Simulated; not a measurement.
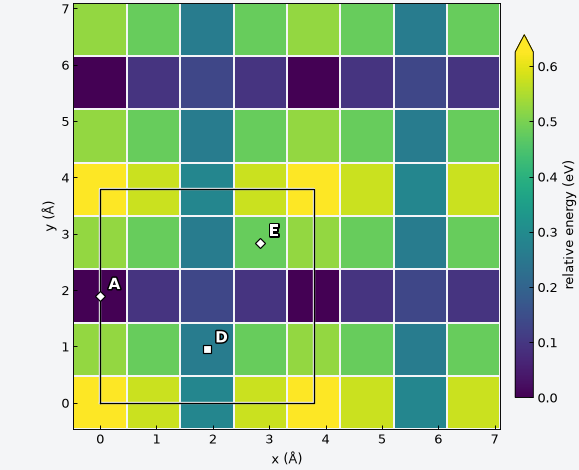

Zn on a ZnS(100) slab cut from the F-43m phase (6 atoms of substrate and one adsorbate in a 1 × 1 cell). One Zn atom a 1 × 1 cell is placed over a mesh of places on the rigid (1 0 0) surface, and only its height is relaxed. Places are given modulo a cell vector. The map is drawn in real space over the plane of the surface. The scan uses a 4 × 4 grid. All energies are given in eV relative to the lowest grid point. With one adsorbate in each 1 × 1 cell, its nearest image is 3.8 Å away, so neighbouring adsorbates interact. All numbers below come from an electronic-structure code, DFT PBEsol, scalar-relativistic, plane waves, PAW.

Drawn: one coloured cell a grid point, the outline of one cell of the 2 × 2 shown, one colour for all values above the top of the scale, lettered points.

**Rank the lettered points by energy, lowest first.**

A (0.000 eV), D (0.259 eV), E (0.479 eV).
